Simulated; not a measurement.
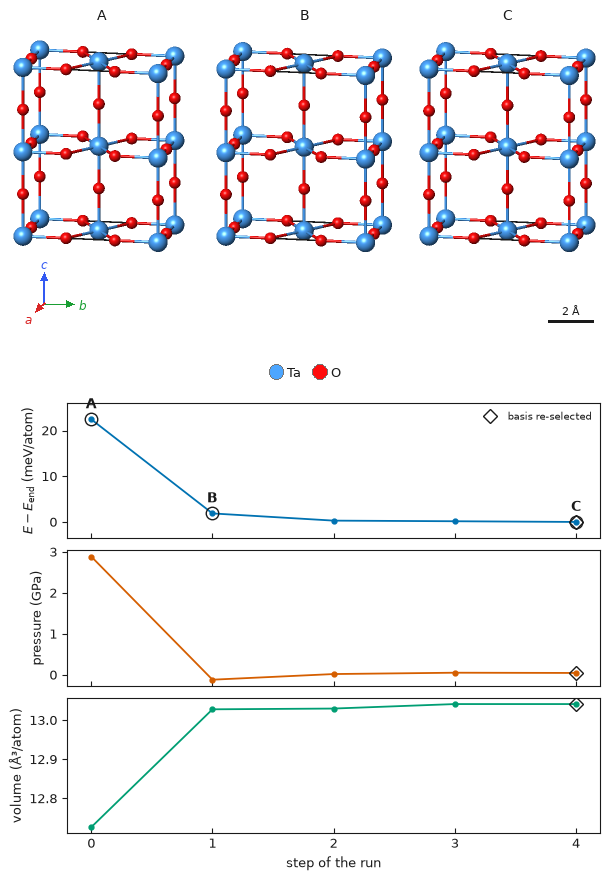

Frames of a relaxation of solid Ta$_{2}$O$_{5}$ (built on the database_49 type) (coarse preliminary run), marked on the history of the run. Style: ball-and-stick. Shown: the cell of the calculation, slightly off an axis.

Case: structure reported for this formula (Pccm, No. 49).

Theory: DFT r2SCAN, scalar-relativistic, plane waves, PAW.

Input file:
```yaml
crystal:
  lattice:
    - [3.677, 0.0, 0.0]
    - [0.0, 6.217, 0.0]
    - [0.0, 0.0, 7.794]
  atoms:
    - { symbol: Ta, position: [0.5, 0.5, 0.5] }
    - { symbol: Ta, position: [0.5, 0.5, 0.0] }
    - { symbol: Ta, position: [0.0, 0.0, 0.5] }
    - { symbol: Ta, position: [0.0, 0.0, 0.0] }
    - { symbol: O, position: [0.998, 0.681, 0.5] }
    - { symbol: O, position: [0.002, 0.319, 0.5] }
    - { symbol: O, position: [0.002, 0.681, 0.0] }
    - { symbol: O, position: [0.998, 0.319, 0.0] }
    - { symbol: O, position: [0.5, 0.5, 0.75] }
    - { symbol: O, position: [0.5, 0.5, 0.25] }
    - { symbol: O, position: [0.5, 0.0, 0.5] }
    - { symbol: O, position: [0.5, 0.0, 0.0] }
    - { symbol: O, position: [0.0, 0.0, 0.75] }
    - { symbol: O, position: [0.0, 0.0, 0.25] }
basis:
  ecutwfc: 500
kpoints:
  mp_grid: { grid: [6, 4, 2] }
hamiltonian:
  xc: r2scan
scf:
  occupations: { method: gaussian, width: 0.1 }
  lower_state_search: "off"
output:
  forces: true
  stress: true
  eigenvalues: true
relax:
  adjacent_minimum: "off"
  f_tol: 0.04
  max_steps: 70
  cell: { stress_tol: 0.4 }
```

Launched with:
```bash
dft run input.yaml --threads 1 --pin off --max-ram 3072MiB --backend cpu --events-out ev --progress --plain --runs-dir out
```

Q: What happens along the run?

A: The largest moves relative to the cell, 0.009 Å, are those of O5, O6, O7 and O8. O6 goes along [−2 3 0]. Ta stays in place. The drawn cell changes as follows: a 3.677 → 3.666 Å (−0.3 %), b 6.217 → 6.456 Å (+3.8 %), c 7.794 → 7.715 Å (−1.0 %); the volume changes by +2.5 %. Among the contacts that change: Ta3–O5 1.983 → 2.068 Å, Ta1–O10 1.948 → 1.929 Å, Ta1–O5 2.149 → 2.166 Å, Ta3–O11 1.839 → 1.833 Å. Within 0.06 Å the space group is Pmmm at the start and Pmmm at the end; at a tighter tolerance it can be lower. After 3 accepted moves (4 points after the start) the energy has fallen by 22.4 meV per atom. The largest force component goes from 0.79 to 0.014 eV/Å. Pressure: 2.88 GPa at the start and 0.05 GPa at the end. The SCF was repeated once at an unchanged geometry on a basis and grid sized afresh for the cell, which shifted the energy by 0.2 meV per atom at most. Energy changes below include the shifts from bases selected anew. From step 0 to 1: volume +2.4 %, energy −20.6 meV per atom. From step 1 to 4: volume +0.1 %, energy −1.9 meV per atom.

```csv
step,"E − E(0), meV/atom","largest force component, eV/Å","pressure, GPa","volume, Å³/atom",note
0,0.00,0.7891,2.88,12.726,
1,-20.57,0.5862,-0.12,13.028,
2,-22.15,0.0627,0.02,13.030,
3,-22.28,0.0141,0.05,13.041,
4,-22.44,0.0140,0.05,13.041,"same geometry, new basis"
```

Timing: the r2SCAN cell relaxation behind this (14 atoms in its input) took 6.6 min of wall time on one thread of Arm Neoverse N1, with a peak memory of 0.88 GiB. The host was shared, so the time is rough. The program was a development build.
